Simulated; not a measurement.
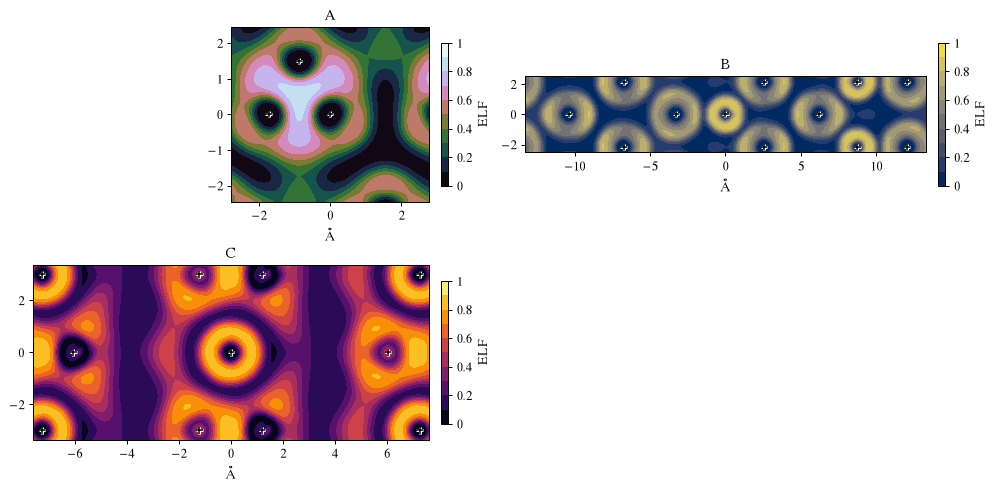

The electron localisation function of 3 systems, each on a plane through atoms (crosses mark nuclei in the plane).

Level of theory: DFT LDA, scalar-relativistic, plane waves, PAW.

System 1: LaTe3, the (100) plane of the conventional cell. Space group Cmcm; a structure from a database of computed crystals, not necessarily the ambient phase.

```
La Te
1.0
     4.34323    0.00000    0.00000
     0.00000   25.90367    0.00000
     0.00000    0.00000    4.33573
La Te
4 12
Cartesian
  0.0000 21.5257 3.2518
  2.1716 8.5739 3.2518
  0.0000 4.3780 1.0839
  2.1716 17.3298 1.0839
  0.0000 1.8184 3.2518
  2.1716 14.7703 3.2518
  0.0000 24.0852 1.0839
  2.1716 11.1334 1.0839
  0.0000 11.1287 3.2518
  2.1716 24.0806 3.2518
  0.0000 14.7749 1.0839
  2.1716 1.8231 1.0839
  0.0000 18.2331 3.2518
  2.1716 5.2812 3.2518
  0.0000 7.6706 1.0839
  2.1716 20.6224 1.0839
```

System 2: B, the (001) plane of the conventional cell. Space group R-3m.

```xyz
36
Lattice="4.8409 0.0000 0.0000 -2.4204 4.1923 0.0000 0.0000 0.0000 12.3942" Properties=species:S:1:pos:R:3 pbc="T T T"
B     3.2825    0.8997    2.7897
B     0.8620    2.2972    6.9212
B    -1.5584    3.6946   11.0525
B     2.4204    2.3929    2.7897
B     0.0000    3.7903    6.9212
B     0.0000    0.9954   11.0525
B     1.5584    0.8997    2.7897
B    -0.8621    2.2972    6.9212
B     1.5584    3.6946   11.0525
B     3.9788    0.4977    1.3417
B     1.5584    1.8951    5.4730
B    -0.8621    3.2926    9.6045
B     0.8621    0.4977    1.3417
B     3.2825    1.8951    5.4730
B     0.8621    3.2926    9.6045
B     2.4204    3.1969    1.3417
B     2.4205    0.4020    5.4730
B     0.0000    1.7994    9.6045
B    -0.9887    3.3657    0.3013
B     3.8521    0.5709    4.4328
B     1.4317    1.9683    8.5641
B     0.0000    1.6532    0.3013
B     2.4204    3.0506    4.4328
B     2.4204    0.2557    8.5641
B     0.9887    3.3657    0.3013
B     0.9887    0.5709    4.4328
B     3.4092    1.9683    8.5641
B     0.9888    2.2240    3.8300
B    -1.4317    3.6215    7.9614
B     3.4092    0.8266   12.0929
B    -0.9888    2.2240    3.8300
B     1.4317    3.6215    7.9614
B     1.4317    0.8266   12.0929
B     0.0000    3.9366    3.8300
B     0.0000    1.1417    7.9614
B     2.4204    2.5391   12.0929
```

System 3: LaAlSi, the (110) plane of the conventional cell. Space group I4₁md; a structure from a database of computed crystals, not necessarily the ambient phase.

Match each panel to its system.

Panel A is system 2, B: the plane holds B. B–B (1.72 Å): the ELF peaks at about 0.80 between the atoms. Panel B is system 1, LaTe3: the plane holds La and Te. La–Te (3.29 Å): the ELF peaks at about 0.75 in the valence shell of Te, 1.3 Å from its nucleus, and drops to about 0.20 between the two atoms. Panel C is system 3, LaAlSi: the plane holds La, Al and Si. Al–Si (2.42 Å): the ELF peaks at about 0.85 between the atoms.

Wall-clock times: LDA cell relaxation (2 runs, 8 to 12 atoms), 68 s to 2.3 min each on 2 to 4 threads; LDA single point (6 atoms), 3.3 min on 4 threads. They ran on Intel Xeon at 2.5 GHz (Skylake/Cascade Lake). Launch command of the longest: `dft run input.yaml --threads 4 --pin off --max-ram 10240MiB --backend cpu --events-out ev --progress --plain --runs-dir out`. The times give a sense of scale, and aren't a controlled comparison. The hosts were shared, and the program was a development build.
